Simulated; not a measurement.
Run report: In32Se31S, single-point calculation (part 1 of 2)

- system: In32Se31S (defect cell, 64 atoms in the cell)
- method: DFT PBE, scalar-relativistic, plane waves, PAW, spin-polarised

The structure derives from an entry of the Crystallography Open Database.

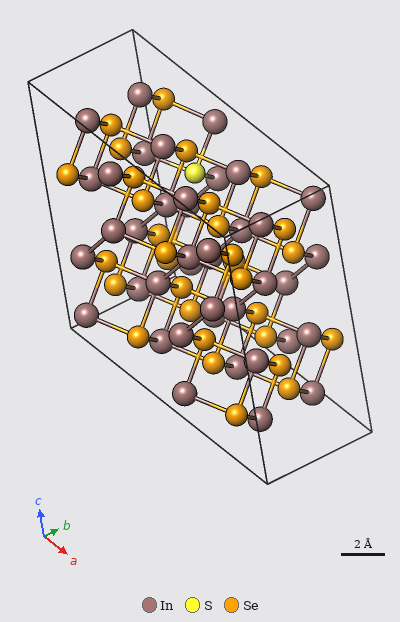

Figure 1. The structure as given in the input (ball-and-stick view of the cell of the calculation, seen slightly off an axis). An atom can appear more than once, as a periodic image. Near neighbours in the periodic cell (some may lie outside the picture): In has 1 In at 2.80 to 2.81 Å and 3 Se at 2.68 to 2.71 Å; In has 1 In at 2.81 Å, 1 S at 2.57 to 2.59 Å and 2 Se at 2.68 to 2.71 Å; S has 3 In at 2.57 to 2.59 Å; Se has 3 In at 2.68 to 2.71 Å.

Input
```yaml
crystal:
  lattice:
    - [3.19883, 8.22, -8.647305]
    - [-3.19883, 8.22, 8.647305]
    - [10.136391, -8.22, 4.323652]
  atoms:
    - { symbol: In, position: [0.6540732702, 0.7358417933, 0.8900960806] }
    - { symbol: In, position: [0.4037415305, 0.9816761244, 0.8855435557], spin: 0.2 }
    - { symbol: In, position: [0.1545616682, 0.9850090241, 0.3903429724] }
    - { symbol: In, position: [0.6534443632, 0.2351102532, 0.889303664] }
    - { symbol: In, position: [0.4035513036, 0.486608486, 0.88931388] }
    - { symbol: In, position: [0.1541305027, 0.7358292898, 0.8893788784] }
    - { symbol: In, position: [0.902614458, 0.9856576995, 0.8893020276] }
    - { symbol: In, position: [0.1537351954, 0.4860562966, 0.3900599995] }
    - { symbol: In, position: [0.9052810712, 0.735751435, 0.3903805594] }
    - { symbol: In, position: [0.6535390465, 0.9857301689, 0.388969348] }
    - { symbol: In, position: [0.1535245941, 0.2359065422, 0.8894405332] }
    - { symbol: In, position: [0.9037867024, 0.4851564224, 0.8890247931] }
    - { symbol: In, position: [0.9031745118, 0.2353244507, 0.3889629237] }
    - { symbol: In, position: [0.653896295, 0.4854445666, 0.3892926537] }
    - { symbol: In, position: [0.4038707389, 0.7362568461, 0.3901269734] }
    - { symbol: In, position: [0.4037590968, 0.2352694106, 0.389249016] }
    - { symbol: In, position: [0.8468212356, 0.7642590455, 0.1111569055] }
    - { symbol: In, position: [0.5956079283, 0.0134270011, 0.1091313535] }
    - { symbol: In, position: [0.3450496254, 0.0104867199, 0.6116625388], spin: 0.2 }
    - { symbol: In, position: [0.8464180116, 0.2645450529, 0.1108017258] }
    - { symbol: In, position: [0.5963922078, 0.5151595664, 0.1109349948] }
    - { symbol: In, position: [0.3461983049, 0.7643518598, 0.110880924] }
    - { symbol: In, position: [0.0957089925, 0.0144213716, 0.1108947074] }
    - { symbol: In, position: [0.3466467899, 0.5154754298, 0.6113111139] }
    - { symbol: In, position: [0.1010951786, 0.7664294467, 0.6116493819], spin: 0.2 }
    - { symbol: In, position: [0.8457402961, 0.0143338465, 0.6104876102] }
    - { symbol: In, position: [0.3461983176, 0.2643608274, 0.1105578259] }
    - { symbol: In, position: [0.0962458746, 0.5150209981, 0.1113827443] }
    - { symbol: In, position: [0.0960864698, 0.2646626966, 0.6105017925] }
    - { symbol: In, position: [0.8475739215, 0.5142538549, 0.6102079343] }
    - { symbol: In, position: [0.5957486571, 0.7646083593, 0.6113578372] }
    - { symbol: In, position: [0.5959003171, 0.2625926357, 0.6101869301] }
    - { symbol: S, position: [0.3341482528, 0.8311162663, 0.6653783271], spin: 0.2 }
    - { symbol: Se, position: [0.0887941707, 0.0750771205, 0.6639143911] }
    - { symbol: Se, position: [0.8389201829, 0.0745120798, 0.163449423] }
    - { symbol: Se, position: [0.3388967084, 0.3253766693, 0.6637019844] }
    - { symbol: Se, position: [0.0909036955, 0.5758423296, 0.6638399751] }
    - { symbol: Se, position: [0.8382436519, 0.8247296884, 0.6637274351] }
    - { symbol: Se, position: [0.5878038221, 0.0728402995, 0.6637189865] }
    - { symbol: Se, position: [0.8393081823, 0.5746673017, 0.1641871107] }
    - { symbol: Se, position: [0.5888641012, 0.8244524985, 0.1634992417] }
    - { symbol: Se, position: [0.3383383775, 0.074543669, 0.1633146864] }
    - { symbol: Se, position: [0.8389324701, 0.32422153, 0.6631895607] }
    - { symbol: Se, position: [0.5895820138, 0.5749369825, 0.6646366517] }
    - { symbol: Se, position: [0.5887794168, 0.3249564733, 0.1633655056] }
    - { symbol: Se, position: [0.3392957267, 0.5752074781, 0.164734122] }
    - { symbol: Se, position: [0.0894204189, 0.8247378927, 0.1641095131] }
    - { symbol: Se, position: [0.0894015107, 0.3252386604, 0.1646250469] }
    - { symbol: Se, position: [0.1613214318, 0.675946098, 0.337424268] }
    - { symbol: Se, position: [0.9114146075, 0.9251598479, 0.336666689] }
    - { symbol: Se, position: [0.6594226528, 0.9251636471, 0.8365189003] }
    - { symbol: Se, position: [0.161273331, 0.1748964148, 0.337041649] }
    - { symbol: Se, position: [0.9107855057, 0.4253489726, 0.3363585259] }
    - { symbol: Se, position: [0.6621461712, 0.6757273741, 0.3371390947] }
    - { symbol: Se, position: [0.4109376784, 0.9255474892, 0.3364754458] }
    - { symbol: Se, position: [0.6607095518, 0.4243097927, 0.8355099714] }
    - { symbol: Se, position: [0.4111458208, 0.6769409184, 0.8364509918] }
    - { symbol: Se, position: [0.1623870166, 0.9254983581, 0.8366471334] }
    - { symbol: Se, position: [0.6600240869, 0.1746869175, 0.3347704675] }
    - { symbol: Se, position: [0.4111616585, 0.4251980364, 0.3364066832] }
    - { symbol: Se, position: [0.411047056, 0.1741298017, 0.8366333749] }
    - { symbol: Se, position: [0.1606579743, 0.4256506495, 0.8360637182] }
    - { symbol: Se, position: [0.9112073702, 0.6747859725, 0.8356087861] }
    - { symbol: Se, position: [0.9104120119, 0.1753597404, 0.8361113827] }
magnetization:
  spin_polarized: true
basis:
  ecutwfc: 420
  fft_grid_basis: typed
kpoints:
  mp_grid: { grid: [1, 1, 1] }
hamiltonian:
  xc: pbe
  pseudopotentials: { kind: paw }
scf:
  occupations: { method: gaussian, width: 0.05 }
output:
  forces: true
  stress: false
  eigenvalues: true
  bader: true
  write_density: true
  volumetric_format: npy
  populations: true
```

Machine: 8 threads of Arm Neoverse V2, 24 GiB of memory available, shared host.

Launch command:
```bash
dft run input.yaml --threads 8 --pin off --max-ram 16384MiB --backend cpu --events-out ev --progress --plain --runs-dir out
```

Log
```
Engine: dft, aarch64-unknown-linux-gnu
Pseudopotentials: kind: paw
Pseudopotential: In, paw, valence charge 13, recommended cutoff 420 eV (normal), In.paw
Pseudopotential: S, paw, valence charge 6, recommended cutoff 420 eV (normal), S.paw
Pseudopotential: Se, paw, valence charge 16, recommended cutoff 420 eV (normal), Se.paw
Functional definition: PBE
  parameter kappa = 0.804
  parameter beta = 0.06672455060314922
  exchange = pbe_x(kappa = kappa, mu = beta*pi^2/3)
  correlation = pbe_c(beta = beta)
Crystal: 64 atoms, lattice volume = 1668.382 Å³
Basis set: ecut = 420 eV, 32573 PW (Γ), exchange–correlation on 180×180×192 points (8 copies of the dense FFT grid, shifted against one another)
Bands: 552, of which v1, the nominal top of the filled ones, is band 459 counted from 1 (458 counted from 0)
Symmetry: 1 space group operations
Space group: P1 (ITA 1), of the structure as read, at distance tolerance 1.2e-4 Å
Magnetic group: BNS 1.1 (UNI 1), of the structure as read, at distance tolerance 1.2e-4 Å
k-points: 1
Non-local potential: In, projectors of the file, l = 0: 2, l = 1: 2, l = 2: 2, l = 3: 2
Non-local potential: S, projectors of the file, l = 0: 2, l = 1: 2, l = 2: 2
Non-local potential: Se, projectors of the file, l = 0: 2, l = 1: 2, l = 2: 3, l = 3: 1
PAW form: soft (Blöchl's): semilocal exchange-correlation on the pseudo side does not see the compensation charge
PAW one-centre angular grid: In, 590 points (default); XC on 64 Gauss nodes
PAW one-centre angular grid: S, 110 points (default); XC on 64 Gauss nodes
PAW one-centre angular grid: Se, 590 points (default); XC on 64 Gauss nodes
Initial density: superposition of atomic densities (chi_scale 0.1, normalization cell, long waves kept (reshape's long-wave potential 0.08 eV rms))
Starting moments: Σ|m| = 0.8 μB on 4 of 64 sites
Initial wavefunctions: pseudopotential atomic-orbital guess
Functional: x = pbe(κ = 0.804, μ = 0.2195149727645171), c = pbe(β = 0.06672455060314922)
SCF iter   1: F=—  HF=-349618.502848 eV  |F-HF|=—  |Δ(HF+E_count)|=         —  Δρ=2.12e-2 (↑2.03e-2 ↓2.12e-2)  dr2=4.48e1  dr2_m=7.68e-2  M=0.000 μB ∫|m|=0.096 μB  β_m=0.30  ethr=3.10e-3  ⟨swp⟩=6.0  Hψ=4323  notcnv=0  defer=15
preconditioner: auto → Resta (q_TF=auto, 2.470 Å⁻¹)  ε∞=3.4  [insulator: Δε(μ)=1.121 eV  Ē_g=14.405 eV  σ=0.050 eV  W_gap=1.00  n_scr=432 (ndim 8)  ℏωp=22.4 eV  f_vac=0.000  D(μ)=0.00/eV (n_scr^D=0)  ε∞_Penn≈3.4]
spin=Collinear: Resta preconditioning applied to the charge; magnetization (m = ρ↑ − ρ↓) channel mixes plain (no charge-response kernel on spin).
SCF iter   2: F=—  HF=-349609.805987 eV  |F-HF|=—  |Δ(HF+E_count)|=    8.70e0  Δρ=1.36e-2 (↑1.30e-2 ↓1.36e-2)  dr2=1.56e1  dr2_m=3.84e-2  M=0.000 μB ∫|m|=0.073 μB  β_m=0.30  ethr=3.10e-3  ⟨swp⟩=2.0  Hψ=1284  notcnv=0  defer=172
SCF iter   3: F=—  HF=-349605.135401 eV  |F-HF|=—  |Δ(HF+E_count)|=    4.67e0  Δρ=4.79e-3 (↑4.73e-3 ↓4.79e-3)  dr2=1.18e0  dr2_m=1.92e-2  M=0.000 μB ∫|m|=0.056 μB  β_m=0.30  ethr=1.70e-3  ⟨swp⟩=3.0  Hψ=1265  notcnv=0  defer=172
SCF iter   4: F=—  HF=-349604.693154 eV  |F-HF|=—  |Δ(HF+E_count)|=   4.42e-1  Δρ=1.56e-3 (↑1.56e-3 ↓1.54e-3)  dr2=1.30e-1  dr2_m=9.68e-3  M=0.000 μB ∫|m|=0.042 μB  β_m=0.30  ethr=1.28e-4  ⟨swp⟩=2.0  Hψ=2202  notcnv=0  defer=172
SCF iter   5: F=—  HF=-349604.689002 eV  |F-HF|=—  |Δ(HF+E_count)|=   4.15e-3  Δρ=7.76e-4 (↑7.76e-4 ↓7.66e-4)  dr2=2.32e-2  dr2_m=4.88e-3  M=0.000 μB ∫|m|=0.033 μB  β_m=0.30  ethr=1.42e-5  ⟨swp⟩=2.0  Hψ=1118  notcnv=0  defer=172
SCF iter   6: F=—  HF=-349604.685593 eV  |F-HF|=—  |Δ(HF+E_count)|=   3.41e-3  Δρ=5.16e-4 (↑5.16e-4 ↓5.01e-4)  dr2=4.66e-3  dr2_m=2.46e-3  M=0.000 μB ∫|m|=0.025 μB  β_m=0.30  ethr=2.52e-6  ⟨swp⟩=2.0  Hψ=1850  notcnv=0  defer=172
SCF iter   7: F=—  HF=-349604.688634 eV  |F-HF|=—  |Δ(HF+E_count)|=   3.04e-3  Δρ=3.08e-4 (↑3.08e-4 ↓2.96e-4)  dr2=5.81e-4  dr2_m=1.25e-3  M=0.000 μB ∫|m|=0.020 μB  β_m=0.30  ethr=5.08e-7  ⟨swp⟩=2.0  Hψ=1850  notcnv=0  defer=172
Mixer restart at iter 7: flushing history
spin-set hold released at iteration 7 (site moments contracting): the magnetisation degrees of freedom join the quasi-Newton model from the next iteration; the mixer history was flushed
SCF iter   8: F=—  HF=-349604.688475 eV  |F-HF|=—  |Δ(HF+E_count)|=   1.59e-4  Δρ=2.17e-4 (↑2.17e-4 ↓2.14e-4)  dr2=3.06e-4  dr2_m=6.34e-4  M=0.000 μB ∫|m|=0.015 μB  β_m=0.53  ethr=6.33e-8  ⟨swp⟩=2.0  Hψ=1850  notcnv=0  defer=172
SCF iter   9: F=—  HF=-349604.688772 eV  |F-HF|=—  |Δ(HF+E_count)|=   2.96e-4  Δρ=5.00e-5 (↑4.98e-5 ↓5.00e-5)  dr2=3.68e-5  dr2_m=3.19e-5  M=0.000 μB ∫|m|=0.006 μB  β_m=0.61  ethr=3.33e-8  ⟨swp⟩=2.0  Hψ=1850  notcnv=0  defer=172
SCF iter  10: F=—  HF=-349604.688766 eV  |F-HF|=—  |Δ(HF+E_count)|=   5.78e-6  Δρ=1.12e-5 (↑1.10e-5 ↓1.12e-5)  dr2=8.24e-6  dr2_m=6.97e-7  M=0.000 μB ∫|m|=0.002 μB  β_m=0.81  ethr=4.01e-9  ⟨swp⟩=2.0  Hψ=1540  notcnv=0  defer=172
SCF iter  11: F=—  HF=-349604.688778 eV  |F-HF|=—  |Δ(HF+E_count)|=   1.19e-5  Δρ=3.12e-6 (↑3.12e-6 ↓2.94e-6)  dr2=1.20e-6  dr2_m=2.60e-8  M=0.000 μB ∫|m|=0.000 μB  β_m=0.86  ethr=8.97e-10  ⟨swp⟩=2.0  Hψ=1695  notcnv=0  defer=172
SCF iter  12: F=—  HF=-349604.688778 eV  |F-HF|=—  |Δ(HF+E_count)|=   6.74e-7  Δρ=1.25e-6 (↑1.25e-6 ↓1.16e-6)  dr2=3.67e-7  dr2_m=1.73e-9  M=0.000 μB ∫|m|=0.000 μB  β_m=0.78  ethr=1.31e-10  ⟨swp⟩=2.0  Hψ=1850  notcnv=0  defer=172
SCF iter  13: F=—  HF=-349604.688778 eV  |F-HF|=—  |Δ(HF+E_count)|=   8.32e-9  Δρ=3.96e-7 (↑3.96e-7 ↓2.46e-7)  dr2=7.95e-9  dr2_m=9.65e-10  M=0.000 μB ∫|m|=0.000 μB  β_m=0.83  ethr=1.09e-11  ⟨swp⟩=9.5  Hψ=5588  notcnv=0
SCF iter  14: F=-349604.688778 eV  HF=-349604.688778 eV  |F-HF|=1.05e-9  |Δ(HF+E_count)|=   3.03e-9  Δρ=1.86e-7 (↑1.21e-7 ↓1.86e-7)  dr2=2.46e-9  dr2_m=2.32e-10  M=0.000 μB ∫|m|=0.000 μB  ethr=1.00e-12  ⟨swp⟩=3.0  Hψ=2565  notcnv=0
SCF 1 converged in 14 iterations: F = -349604.688778 eV  dr2 = 2.46e-9
  greatest PAW one-centre occupation: 1.000 electrons in one spin orbital (limit 2), on the Se atom at site 58 (counted from 0), in its partial waves of l = 2
```

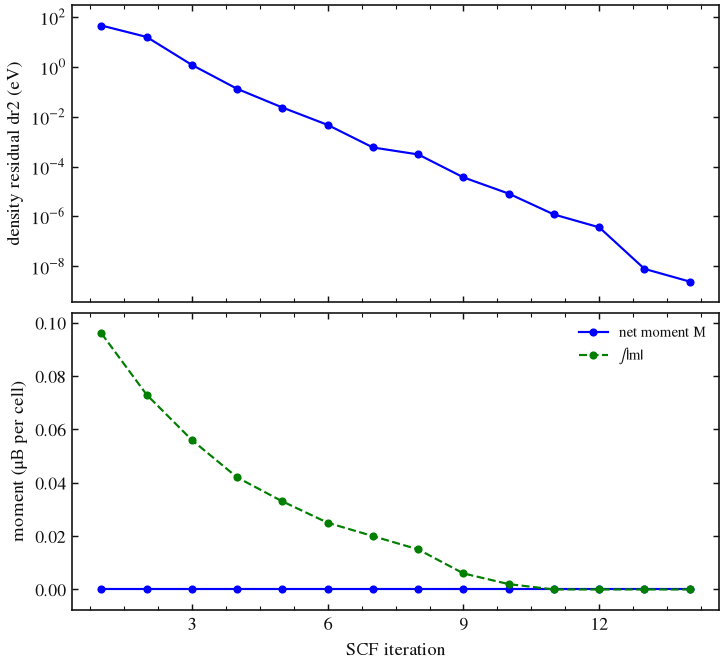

Figure 2. Convergence of the self-consistent field: density residual dr2 and magnetic moment against the SCF iteration. The residual falls at every step. The net moment stays at 0.0 μB per cell, and ∫|m| falls to zero.

```
WARN: the starting moments were not kept: the SCF closed with an absolute magnetisation of 3.7e-5 μB, where they sum to 0.8 μB in size (4 sites). That is at most 0.1 of that sum. Measured as dr2_m measures the in/out step, that magnetisation stands 3.7e-11 eV from none, at or under the dr2_threshold of 1.0e-7 eV: it is no larger than a step whose dr2_m would equal this threshold. The system may hold no moment; this SCF shows only that its start led to no more than that. To try another start: raise the starting moments (crystal.atoms[].spin, magnetization.per_species, magnetization.initial_magnetization, or on a non-collinear deck that types none of these the spinor_matrix: blocks that start its atoms; where the total moment is fixed, keep their sum and leave initial_magnetization as it is; typed ones take the place of any that the run laid by itself, positive ones on a crystal's lanthanoids without a Hubbard term where scf.initial_density.shell_occupations: [] is typed) or, if the notice of its spin-set hold's release reads "site moments contracting" or "site moments show no strong build", lengthen the hold (scf.mixing.spin_hold: { on: { confirm: 4 } }). Each may lead to a state that holds a moment. A second SCF, from the converged charge density, with the starting moments and any scf.initial_density.shell_occupations laid on it anew, would have followed, and was not run: the deck does not ask for one (magnetization.retry_lost_moments is false, the default). To let it run, set magnetization.retry_lost_moments: true and run the deck again, where that key's refused combinations let it; where memory then withholds it, that run's warning says so.
SCF converged after 14 iterations
Magnetization: 0.0000 μB (459.0000 up, 459.0000 down)
Absolute magnetization: 0.0000 μB (∫|ρ↑−ρ↓|, with the PAW one-centre terms)
Spin contamination: 0.0000 ħ² per cell (⟨S²⟩ above its minimum at these occupations)
Per-site moments (μB) at R_I (Å): [(-1.064979099423096e-9, 1.1052409474212073), (-1.284254723567204e-7, 1.0613986805375053), (3.0286918333532654e-7, 1.1067379037889653), (-3.977905458446266e-8, 1.106115926503452), (2.6153563834407428e-8, 1.1061300009573083), (-3.9647266487756064e-8, 1.1061074813210485), (2.6383252608882633e-8, 1.1059413051718279), (-4.957503592206188e-9, 1.1052373600378396), (3.026632829237842e-7, 1.1065399766371067), (-5.299601757668921e-9, 1.1055594088402396), (-3.5623192021317337e-9, 1.105076621648931), (1.270008529122525e-8, 1.1063766954675414), (-5.473213444832501e-9, 1.1056811632692396), (7.515050609605537e-9, 1.1057613347707782), (-4.260719404173538e-9, 1.105042899080256), (7.566764289438164e-9, 1.1056978972042901), (-1.8381340395898938e-8, 1.1053047956021498), (2.8622895601270593e-7, 1.106629233983674), (-1.5672024620402944e-7, 1.0673798504950576), (-1.478645359743532e-8, 1.1056921165531568), (-1.8943507626703335e-8, 1.1061613513401967), (-1.4231993507237712e-8, 1.1058821696602006), (-1.8137997427810152e-8, 1.106052572344964), (1.0210315550630559e-8, 1.1046695169347212), (-1.563434139656573e-7, 1.0672227834336638), (1.1299250129199037e-8, 1.1058607543665648), (-2.070337911289544e-9, 1.106140007280673), (2.7093057498064358e-8, 1.1069323554992814), (1.0852828080985503e-8, 1.1056846861715606), (3.125493675763178e-10, 1.1056947815257843), (9.447768095119186e-9, 1.1046385436081145), (5.88004875971521e-10, 1.1053741805060495), (-7.3927374453482235e-6, 1.0613986805375053), (9.738899272019656e-8, 1.105076621648931), (7.322397835592149e-8, 1.1056811632692396), (1.611614302014973e-8, 1.1061300009573083), (5.440873243294254e-7, 1.1061074813210485), (1.3454414900491341e-8, 1.1059413051718279), (5.431813129962339e-7, 1.106115926503452), (7.807688017767189e-8, 1.1065399766371067), (7.221911192554619e-8, 1.1055594088402396), (1.6933306033521585e-8, 1.1056978972042901), (7.745083173495248e-8, 1.1063766954675414), (7.417055363289227e-9, 1.1052409474212073), (1.6928368310994085e-8, 1.1057613347707782), (-2.3393182963825762e-9, 1.105042899080256), (7.820242619976502e-8, 1.1067379037889653), (-1.1128341178194062e-9, 1.1052373600378396), (-6.606493702870384e-8, 1.1069323554992814), (2.008577641142361e-7, 1.1053047956021498), (-3.472709556859311e-8, 1.1046385436081145), (2.709201716267397e-7, 1.106052572344964), (-7.400751020678849e-8, 1.1056921165531568), (2.7259880588923276e-7, 1.1061613513401967), (-7.263373766128026e-8, 1.1058821696602006), (-2.2461969140005725e-8, 1.1053741805060495), (-3.5255533547784785e-8, 1.1046695169347212), (1.3825027729112086e-6, 1.1053417362061895), (1.626081565081446e-7, 1.106629233983674), (-2.6691029485580897e-8, 1.106140007280673), (1.3824649449836223e-6, 1.1050374237531995), (1.846605183817977e-8, 1.1056846861715606), (-2.3143390066435014e-8, 1.1056947815257843), (1.6464175817116767e-8, 1.1058607543665648)]
Free energy (F): -349604.688778 eV
Harris-Foulkes:  -349604.688778 eV  (|F-HF|=1.05e-9)
Internal energy: -349604.688778 eV  (E = F + TS)
E sigma→0 (E₀):  -349604.688778 eV
Fermi energy:    8.944296 eV
--- Per-component energies (eV) ---
  E_band       = -12907.963291
  E_kinetic    = 11549.198529
  E_local      = -115293.901016  (includes V_loc(G=0)·N_el)
  E_nonlocal   = -6686.147163
  E_hartree    = 53376.975489
  E_xc         = -10220.452145
  E_vxc        = -6312.227802  (∫ρ·V_xc dr)
  E_paw        = -192804.963918  (= ΣΔE_a)
  E_vpaw       = -2918.818584  (= ΣTr[D̂ρ^β])
  E_aug_tail   = -0.017667  (compensation charges beyond the density's cutoff)
  E_ewald      = -89525.380888
  E_smearing   = -0.000000  (= −TS)
  E_closure    = 0.000000  (closes the sum)
  Σ components = -349604.688778   (vs F -349604.688778, Δ=0.00e0)
```

Cost: the run behind this (64 atoms in its input) took 1.7 min on 8 threads of Arm Neoverse V2. The machine was shared, so the time is rough. The program was a development build.
